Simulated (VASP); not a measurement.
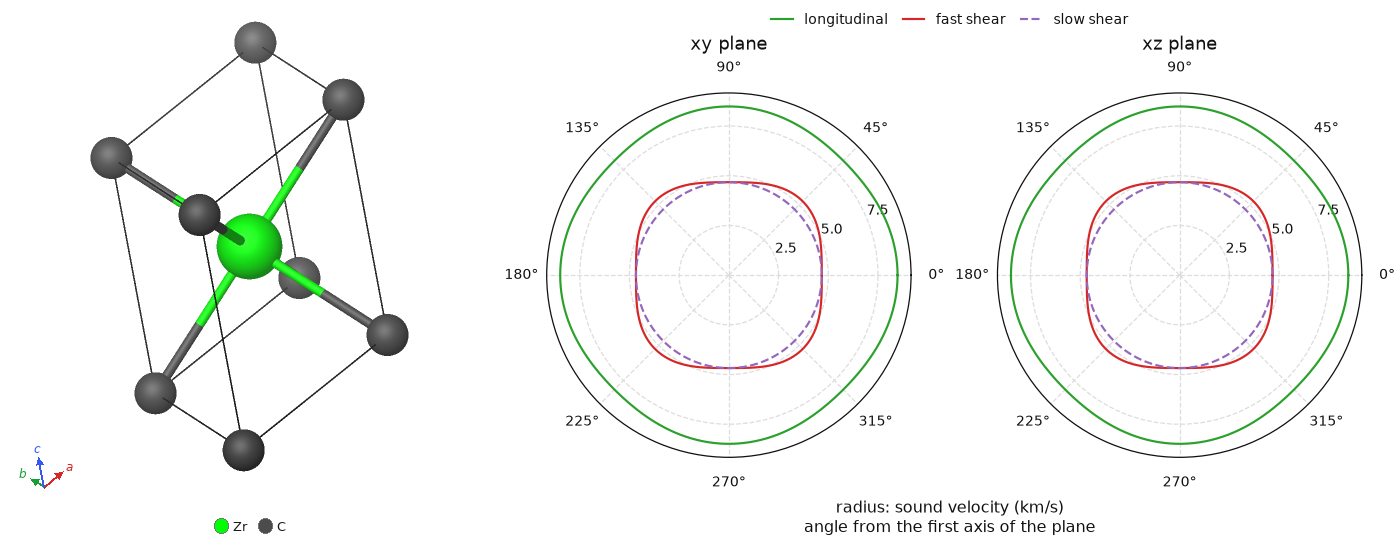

The picture above shows the sound velocities against the direction of travel in the xy and xz planes, from the elastic constants and the density for ZrC, space group Fm-3m (No. 225). The cell is drawn beside the plot.

Starting cell:
```
CELL_PARAMETERS angstrom
0.00000 2.33526 2.33526
2.33526 0.00000 2.33526
2.33526 2.33526 0.00000
ATOMIC_POSITIONS crystal
Zr 0.50000 0.50000 0.50000
C 0.00000 0.00000 0.00000
```

Method: plane-wave DFT, no spin polarisation; elastic constants in Voigt order on the axes of the given cell (VASP 6.6.1). Level: PBEsol.

k mesh 7×7×7; occupations Gaussian; smearing width 0.02 eV; potentials VASP PAW PBE potentials, recommended; wave cutoff 600 eV; read at relaxed cell.

The cell shown is the relaxed one, at which the result was read.

### How fast does sound travel along the Cartesian axes?

Along x the longitudinal wave runs at 8.49 km/s and the transverse ones at 4.68 and 4.68 km/s, the same along y and z; along x + y they run at 8.14, 5.25 and 4.68 km/s (density 6.73 g/cm³).

The PBEsol elastic-constant run behind this (2 atoms in its input) took 6.3 min of wall time on one MPI rank of Intel Xeon Platinum 8375C (Ice Lake). Command: `mpirun -np 1 vasp_std > vasp.out`. The host was shared with other jobs, which can slow a run.
